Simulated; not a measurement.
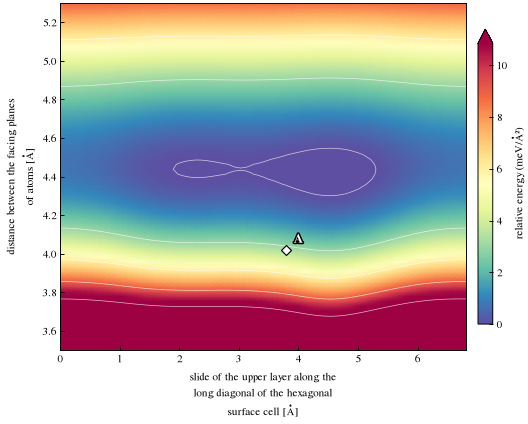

A bilayer of two Ba₂N sheets (1T type) (6 atoms in the cell). The upper layer of a bilayer is slid along a line and lifted, both layers rigid. First axis: slide of the upper layer along the long diagonal of the hexagonal surface cell, from Ba4 above Ba3. Second axis: distance between the facing planes of atoms. Grid: 9 × 6 points. Points are written as (first, second). Energies are in meV/Å², from the lowest grid point. The runs have no spin polarisation; a magnetic state may lie lower. All numbers below come from an electronic-structure code, DFT PBE+D3(BJ), scalar-relativistic, plane waves, PAW. Settings: cutoff 420 eV, k-mesh 9×9×1, gaussian smearing 0.1 eV, no spin polarisation.

The picture shows a smooth colour map with a few white contour lines, one colour for all values above the top of the scale, the point A. Between grid points the surface is interpolated.

> Which way does the force act at A, and how strong is it?

A, at (3.78 Å, 4.02 Å), is not a stationary point. The computed force is 0.77 meV/Å² for each Å towards larger values of the first coordinate and 18 meV/Å² for each Å towards larger values of the second coordinate.

A run of the calculation behind this (6 atoms in its input) needed 15 min on one thread of Arm Neoverse V2. Command: `dft run input.yaml --threads 1 --pin off --max-ram 3072MiB --backend cpu --events-out ev --progress --plain --runs-dir out`. The host was shared with other jobs. The program was a development build.
